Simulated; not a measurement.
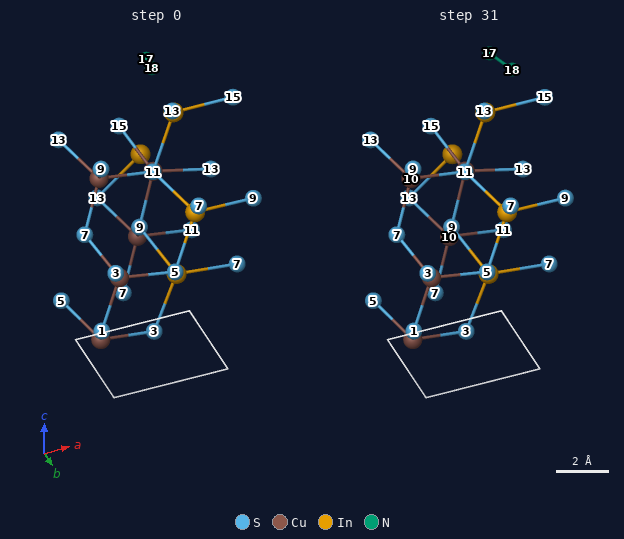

The structure of a slab of composition In$_{2}$Cu$_{2}$S$_{4}$N (cut from the I-42d phase) before (left) and after (right) a constrained relaxation, at one scale.

The picture is a ball-and-stick view of the cell of the calculation, outlined in the plane, without the vacuum (origin shifted), seen from a free direction.

Case: 1 N2 a cell, flat, over a bridge S-In site. The slab is the (1 0 1) face of InCuS2 with N2 on it. 8 atoms are held fixed.

Level of theory: DFT PBE+D3(BJ), scalar-relativistic, plane waves, PAW. Settings: plane-wave cutoff 420 eV; k-point mesh 4 × 3 × 1; occupations gaussian; smearing width 0.1 eV; no spin polarisation; dipole correction; atoms relaxed in a fixed cell; force threshold 0.04 eV/Å; at most 100 steps.

Question: Describe what moved and what it gained.

Answer: After 24 accepted moves (31 points after the start) the energy has fallen by 0.419 eV per cell of the calculation. Largest force component: 0.94 eV/Å at the start, 0.024 eV/Å at the end. The line search rejected the trial steps at points 12, 15, 18, 27 of the run, counted from 0. 3 steps only repeated the SCF at the same geometry. The forces were under the threshold at step 9, but the run went on from there. The largest move is that of an N atom, 1.93 Å within the plane. Largest moves by element: N 1.93 Å, Cu 0.02 Å, S 0.01 Å, In 0.01 Å. The cell doesn't change. Some distances before and after: Cu–S 2.323 → 2.330 Å.

Limits of the set-up: the periodic images lie only 5.5 Å apart, so the values are limited by the cell's size.

Timing: the PBE+D3(BJ) relaxation behind this (18 atoms in its input) took 19 min of wall time on 4 threads of Arm Neoverse V1, with a peak memory of 2.5 GiB. Launch command: `dft run input.yaml --threads 4 --pin off --max-ram 10240MiB --backend cpu --events-out ev --progress --plain --runs-dir out`. The host was shared with other jobs. The program was a development build.
